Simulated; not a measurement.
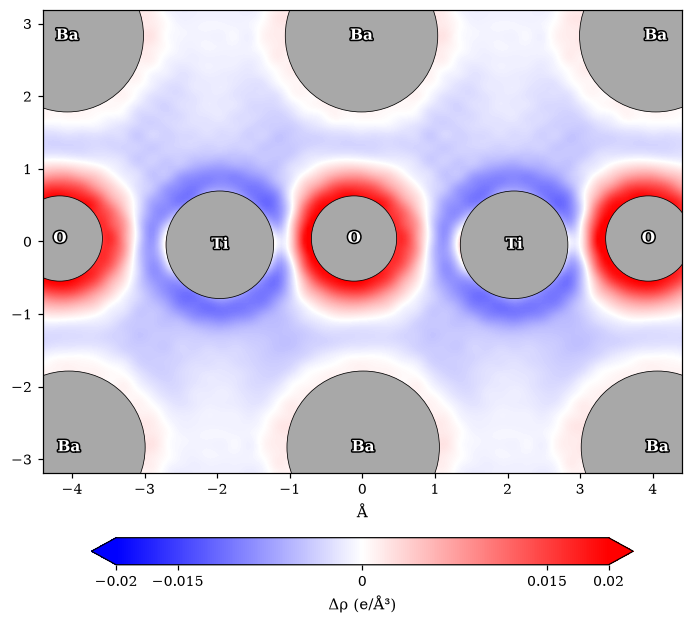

BaTiO3. Difference of the valence pseudo-densities of two functionals at the same geometry, on the (101) plane of the calculation cell: r2SCAN less PBE.

Both computed with an electronic-structure code (plane waves, PAW), on the same k-point mesh. Grey discs cover the atomic cores.

Where does the change of functional move the electrons?

Against PBE, r2SCAN gives less density around Ti (−0.004 e/Å³ on average at 1.1 Å from the nucleus) and more density around O (+0.015 e/Å³ on average at 0.7 Å from the nucleus).

Wall time of the runs with 5 atoms in the input: PBE band structure, 6.3 s; r2SCAN relaxation, 43 s. They ran on 4 threads of Arm Neoverse V1. This isn't a like-for-like benchmark. The hosts were shared, and the program was a development build.
